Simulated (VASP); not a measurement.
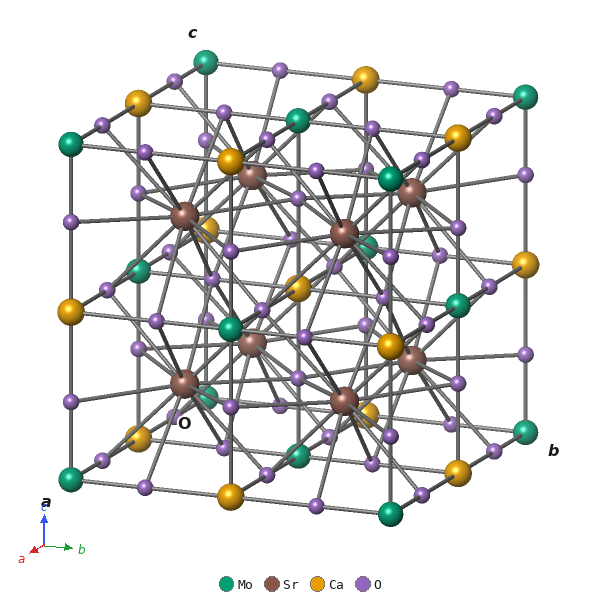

For Sr2CaMoO6, a cell listed in the Materials Project, as set up for an electronic-structure calculation: one unit cell is drawn above. The drawing is computed from the coordinates (standard cell, symmetry found to 0.002 Å).

```cif
data_structure
_symmetry_space_group_name_H-M 'P 1'
_symmetry_Int_Tables_number 1
_cell_length_a 8.3536
_cell_length_b 8.3536
_cell_length_c 8.3536
_cell_angle_alpha 90.000
_cell_angle_beta 90.000
_cell_angle_gamma 90.000
_cell_volume 582.93
loop_
_atom_site_label
_atom_site_type_symbol
_atom_site_fract_x
_atom_site_fract_y
_atom_site_fract_z
_atom_site_occupancy
Mo1 Mo 0.00000 0.00000 0.00000 1
Sr1 Sr 0.25000 0.25000 0.75000 1
Sr2 Sr 0.25000 0.75000 0.75000 1
Ca1 Ca 0.50000 0.00000 0.00000 1
O1 O 0.76800 0.00000 0.00000 1
O2 O 0.50000 0.73200 0.00000 1
O3 O 0.23200 0.00000 0.00000 1
O4 O 0.00000 0.00000 0.76800 1
O5 O 0.50000 0.00000 0.73200 1
O6 O 0.50000 0.26800 0.00000 1
Mo2 Mo 0.00000 0.50000 0.50000 1
Sr3 Sr 0.25000 0.75000 0.25000 1
Sr4 Sr 0.25000 0.25000 0.25000 1
Ca2 Ca 0.50000 0.50000 0.50000 1
O7 O 0.76800 0.50000 0.50000 1
O8 O 0.50000 0.23200 0.50000 1
O9 O 0.23200 0.50000 0.50000 1
O10 O 0.00000 0.50000 0.26800 1
O11 O 0.50000 0.50000 0.23200 1
O12 O 0.50000 0.76800 0.50000 1
Mo3 Mo 0.50000 0.00000 0.50000 1
Sr5 Sr 0.75000 0.25000 0.25000 1
Sr6 Sr 0.75000 0.75000 0.25000 1
Ca3 Ca 0.00000 0.00000 0.50000 1
O13 O 0.26800 0.00000 0.50000 1
O14 O 0.00000 0.73200 0.50000 1
O15 O 0.73200 0.00000 0.50000 1
O16 O 0.50000 0.00000 0.26800 1
O17 O 0.00000 0.00000 0.23200 1
O18 O 0.00000 0.26800 0.50000 1
Mo4 Mo 0.50000 0.50000 0.00000 1
Sr7 Sr 0.75000 0.75000 0.75000 1
Sr8 Sr 0.75000 0.25000 0.75000 1
Ca4 Ca 0.00000 0.50000 0.00000 1
O19 O 0.26800 0.50000 0.00000 1
O20 O 0.00000 0.23200 0.00000 1
O21 O 0.73200 0.50000 0.00000 1
O22 O 0.50000 0.50000 0.76800 1
O23 O 0.00000 0.50000 0.73200 1
O24 O 0.00000 0.76800 0.00000 1
```

Question: What is its point group?

Answer: m-3m (Oh), order 48, cubic system: three fourfold axes, four threefold axes, six twofold axes, nine mirror planes, an inversion centre.

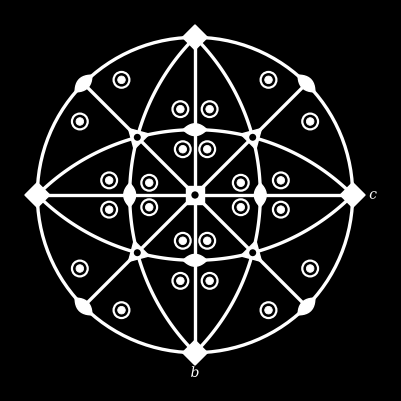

Stereographic projection: filled dots lie in the upper hemisphere, open rings in the lower; heavy lines are mirror planes (a heavy rim: a mirror in the plane of the page); lens, triangle, square and hexagon are 2-, 3-, 4- and 6-fold axes, a lens in an open square is −4, a triangle in an open hexagon −6; thin dashed diameters join the ends of axes that lie in the page; a small open circle marks inversion. The poles are one general form. The a axis points at the viewer.

Question: What does this class allow?

Answer: Class m-3m is centrosymmetric, so neither piezoelectric nor pyroelectric; it is not chiral. Its Laue class is m-3m.

Timing: the PBE single point behind this (10 atoms in its input) took 3.1 min on one MPI rank of Intel Xeon Platinum 8375C (Ice Lake). The command was `mpirun -np 1 vasp_std > vasp.out`. The host was shared, so the time is rough.
